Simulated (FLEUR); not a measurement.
# A series of single points on BN

System: BN (F-43m, 2 atoms in the cell).
Method: Kohn-Sham DFT of a periodic cell, PBE, all-electron, no spin polarisation (FLEUR MaX-R8.1 (later development tree)).

The 7 runs differ only in the geometry, by an even scaling of the cell at fixed fractional positions. The structure derives from a Materials Project entry.

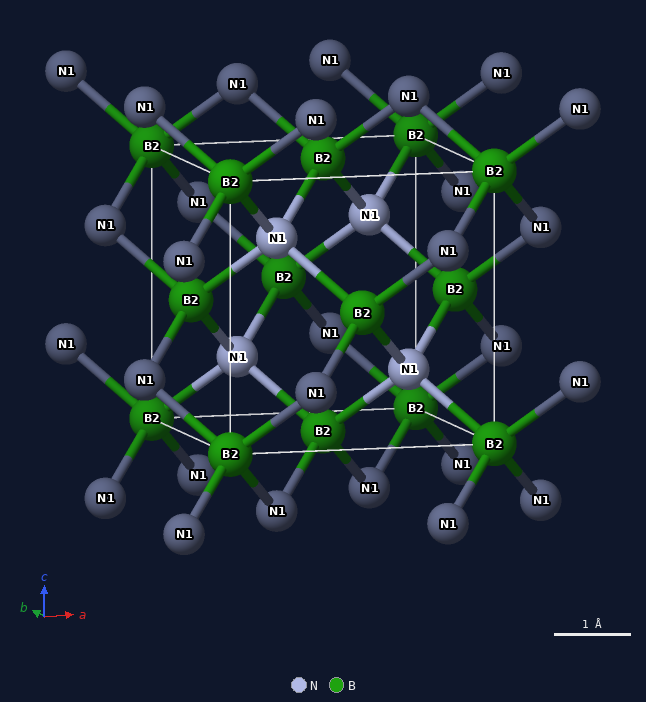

Figure 1. The structure of run 4 (ball-and-stick view of the cell 4 times as large as that of the calculation, set on its symmetry axes, seen slightly off an axis; neighbours outside the cell are drawn fainter; atoms are numbered from 1 in the order of the input).

### Input of run 4
```
<?xml version="1.0" encoding="UTF-8" standalone="no"?>
<fleurInput fleurInputVersion="0.39">
   <comment>
      BN                                                                                                  
   </comment>
   <calculationSetup>
      <cutoffs Kmax="5.26" Gmax="16.3" GmaxXC="16.3" numbands="0"/>
      <scfLoop itmax="60" minDistance="0.00001" maxIterBroyd="15" imix="Anderson" alpha="0.05" precondParam="0.0" spinf="2.0" sdNocoIR="T"/>
      <coreElectrons ctail="T" frcor="F" kcrel="0" coretail_lmax="0"/>
      <xcFunctional name="pbe" relativisticCorrections="F"/>
      <magnetism jspins="1"/>
      <soc l_soc="F" theta="0.0" phi="0.0" spav="F"/>
      <expertModes spex="0" secvar="F"/>
      <geometryOptimization l_f="T" forcealpha="1.0" forcemix="BFGS" epsdisp="0.0005" epsforce="0.0002"/>
      <ldaU l_linMix="F" mixParam="0.05" spinf="1.0"/>
   </calculationSetup>
   <cell>
      <bzIntegration valenceElectrons="8.0" mode="hist" fermiSmearingEnergy="0.00183747">
         <kPointListSelection listName="default-1"/>
         <!-- k-points included here -->
         <xi:include xmlns:xi="http://www.w3.org/2001/XInclude" href="kpts.xml"> </xi:include>
      </bzIntegration>
      <!-- symmetry operations included here -->
      <xi:include xmlns:xi="http://www.w3.org/2001/XInclude" href="sym.xml"> </xi:include>
      <bulkLattice scale="1.0">
         <bravaisMatrix>
            <row-1>    0.0000000000000000     3.4260753536259245     3.4260753536259245</row-1>
            <row-2>    3.4260753536259245     0.0000000000000000     3.4260753536259245</row-2>
            <row-3>    3.4260753536259245     3.4260753536259245     0.0000000000000000</row-3>
         </bravaisMatrix>
      </bulkLattice>
   </cell>
   <atomSpecies>
      <species name="Nitrogen (N)" element="N" atomicNumber="7">
         <mtSphere radius="1.33" gridPoints="453" logIncrement="0.023"/>
         <atomicCutoffs lmax="8" lnonsphr="6"/>
         <electronConfig flipSpins="F">
            <coreConfig>(1s1/2)</coreConfig>
            <valenceConfig>(2s1/2) (2p1/2) (2p3/2)</valenceConfig>
            <stateOccupation state="(2p1/2)" spinUp="0.500000" spinDown="0.500000"/>
            <stateOccupation state="(2p3/2)" spinUp="1.000000" spinDown="1.000000"/>
         </electronConfig>
         <energyParameters s="2" p="2" d="3" f="4"/>
         <lo type="SCLO" l="0" n="2" eDeriv="2"/>
         <lo type="SCLO" l="1" n="2" eDeriv="2"/>
         <lo type="SCLO" l="2" n="3" eDeriv="2"/>
      </species>
      <species name="Boron (B)" element="B" atomicNumber="5">
         <mtSphere radius="1.33" gridPoints="453" logIncrement="0.022"/>
         <atomicCutoffs lmax="8" lnonsphr="6"/>
         <electronConfig flipSpins="F">
            <coreConfig>(1s1/2)</coreConfig>
            <valenceConfig>(2s1/2) (2p1/2) (2p3/2)</valenceConfig>
            <stateOccupation state="(2p1/2)" spinUp="0.166667" spinDown="0.166667"/>
            <stateOccupation state="(2p3/2)" spinUp="0.333333" spinDown="0.333333"/>
         </electronConfig>
         <energyParameters s="2" p="2" d="3" f="4"/>
         <lo type="SCLO" l="0" n="2" eDeriv="2"/>
         <lo type="SCLO" l="1" n="2" eDeriv="2"/>
         <lo type="SCLO" l="2" n="3" eDeriv="2"/>
      </species>
   </atomSpecies>
   <atomGroups>
      <atomGroup species="Nitrogen (N)">
         <relPos label="                   1">1.000/4.000 1.000/4.000 1.000/4.000</relPos>
         <force calculate="T" relaxXYZ="TTT"/>
      </atomGroup>
      <atomGroup species="Boron (B)">
         <relPos label="                   2">.0000000000 .0000000000 .0000000000</relPos>
         <force calculate="T" relaxXYZ="TTT"/>
      </atomGroup>
   </atomGroups>
   <output dos="F" band="F" slice="F">
      <checks vchk="F" cdinf="F"/>
      <bandDOS minEnergy="-.5*Htr" maxEnergy="0.5*Htr" sigma="0.015" storeEVData="T"/>
      <vacuumDOS vacdos="F" integ="F" star="F" nstars="0" locx1="0.0" locy1="0.0" locx2="0.0" locy2="0.0" nstm="0" tworkf="0.0"/>
      <unfoldingBand unfoldBand="F" supercellX="1" supercellY="1" supercellZ="1"/>
      <plotting iplot="0" polar="F">
         <plot TwoD="T" vec1="  1.0  0.0  0.0" vec2="  0.0  1.0  0.0" vec3="  0.0  0.0  1.0" zero="  0.0  0.0  0.0" file="plot"/>
      </plotting>
      <chargeDensitySlicing numkpt="0" minEigenval="0.0" maxEigenval="0.0" nnne="0" pallst="F"/>
      <specialOutput eonly="F"/>
      <moessbauerParams electricFieldGradient="T" isomerShift="T" coreHyperfine="T" valenceHyperfine="T"/>
      <magneticCircularDichroism mcd="F" energyLo="-10.0" energyUp="0.0"/>
   </output>
  <!-- We include the file relax.xml here to enable relaxations (see documentation) -->
  <xi:include xmlns:xi="http://www.w3.org/2001/XInclude" href="relax.xml"> <xi:fallback/> </xi:include>
</fleurInput>
```

Command:
```bash
inpgen -f crystal.txt -profile fastHighL; fleur_MPI
```

Run 3 has the same physical settings and fractional positions; its lattice vectors (Å) are:
```
   0.000000    1.800833    1.800833
   1.800833    0.000000    1.800833
   1.800833    1.800833    0.000000
```

### Results, with one run withheld

```tsv
run	volume per atom (Å³)	free energy per atom, from the lowest run given (meV)	gap on the mesh (eV)
1	5.602	26.51	4.60
2	5.721	11.21	4.58
3	5.840	?	?
4	5.959	0.00	4.53
5	6.078	3.05	4.50
6	6.198	10.84	4.48
7	6.317	23.41	4.45
```

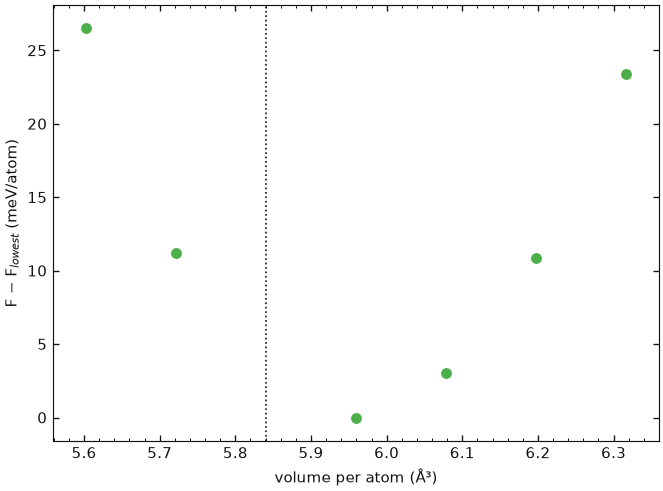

Figure 2. Free energy per atom of the runs given; the dotted line marks run 3.

What should run 3 give?

A cubic polynomial in V^(−2/3) (the Birch–Murnaghan form), fitted to the 6 runs given, misses them by at most 0.10 meV per atom. With x = V^(−2/3) − 0.30386 Å⁻², it reads F = 0.082346 − 192.63 x + 1.6735e+05 x² − 35202 x³ (meV per atom). At run 3 it gives 2.60 meV per atom, and the run itself gives 2.60. The fit has its minimum at 5.953 Å³ per atom, where V d²F/dV² gives 371 GPa: the bulk modulus at this level, since symmetry fixes the shape and the positions. The gap on the mesh goes, without turning, from 4.60 eV in run 1 to 4.45 eV in run 7; run 3 has 4.55 eV. These are gaps of this functional on this mesh, which can miss the band edges; they aren't the measured gap.

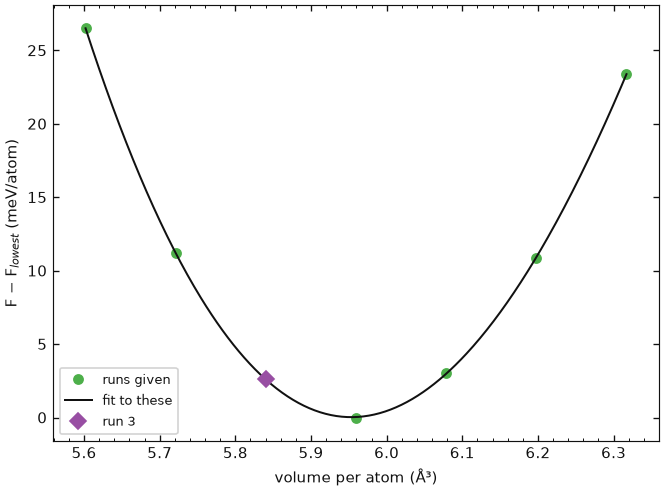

Figure 3. The fit and the withheld run.

### End of the output (run 3)
```
[...]

 Iteration:     7   Distance:       0.14962797 me/bohr^3
Nuclear radius smaller than smallest radial mesh point for atom type 2 -- skipping its core isomer shift
Nuclear radius smaller than smallest radial mesh point for atom type 2 -- skipping its isomer shift

 Iteration:     8   Distance:       0.09092072 me/bohr^3
Nuclear radius smaller than smallest radial mesh point for atom type 2 -- skipping its core isomer shift
Nuclear radius smaller than smallest radial mesh point for atom type 2 -- skipping its isomer shift

 Iteration:     9   Distance:       0.01877166 me/bohr^3
Nuclear radius smaller than smallest radial mesh point for atom type 2 -- skipping its core isomer shift
Nuclear radius smaller than smallest radial mesh point for atom type 2 -- skipping its isomer shift

 Iteration:    10   Distance:       0.00043688 me/bohr^3
Nuclear radius smaller than smallest radial mesh point for atom type 2 -- skipping its core isomer shift
Nuclear radius smaller than smallest radial mesh point for atom type 2 -- skipping its isomer shift

 Iteration:    11   Distance:       0.00072408 me/bohr^3
Nuclear radius smaller than smallest radial mesh point for atom type 2 -- skipping its core isomer shift
Nuclear radius smaller than smallest radial mesh point for atom type 2 -- skipping its isomer shift

 Iteration:    12   Distance:       0.00007645 me/bohr^3
Nuclear radius smaller than smallest radial mesh point for atom type 2 -- skipping its core isomer shift
Nuclear radius smaller than smallest radial mesh point for atom type 2 -- skipping its isomer shift

 Iteration:    13   Distance:       0.00003446 me/bohr^3
Nuclear radius smaller than smallest radial mesh point for atom type 2 -- skipping its core isomer shift
Nuclear radius smaller than smallest radial mesh point for atom type 2 -- skipping its isomer shift

 Iteration:    14   Distance:       0.00000241 me/bohr^3

 ********************************************************************
 Run finished successfully
 Stop message:
   all done
 ********************************************************************
```

Wall times with 2 atoms in the input: PBE equation of state (6 runs), 26 to 31 s each; PBE single point, 46 s. They ran on one thread of Arm Neoverse V1. This isn't a like-for-like benchmark. The hosts were shared with other jobs, which can slow a run.
